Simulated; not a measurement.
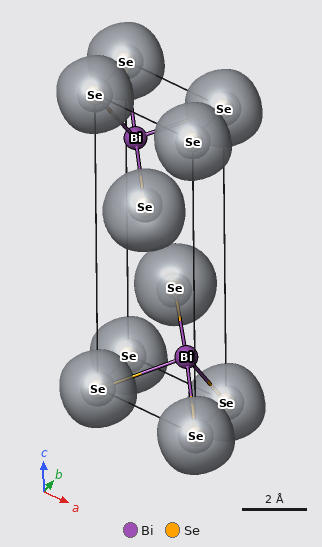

The picture shows: Bi2Se3. Isosurface of the ELF at 0.65 (grey), seen slightly off an axis. Core shells and regions of very low density are left out. Sticks mark near contacts.

Space group P1; changed on purpose from its base cell (all atoms moved at random (sigma 0.03 A a component), cell strained at random (sigma 0.05)); not relaxed (largest force 1.1 eV/Å); computed pressure about 5 GPa in this cell.

Theory: DFT PBE, scalar-relativistic, plane waves, PAW.

Q: Where are the electrons localised?

A: At this value the surface marks out three regions wrapped around Se (the valence shell of each), counted in one cell of 5 atoms. Regions shared between cells count once.

Values along the shortest contacts:
Bi–Se (2.69 Å): the ELF is about 0.50 at the midpoint. Bi–Se (2.74 Å): the ELF is about 0.45 at the midpoint and 0.35 at its lowest between the atoms.

Timing: the PBE single point behind this (5 atoms in its input) took 23 s of wall time on 2 threads of Intel Xeon 6975P-C (Granite Rapids), with a peak memory of 0.79 GiB. The host was shared with other jobs. The program was a development build.
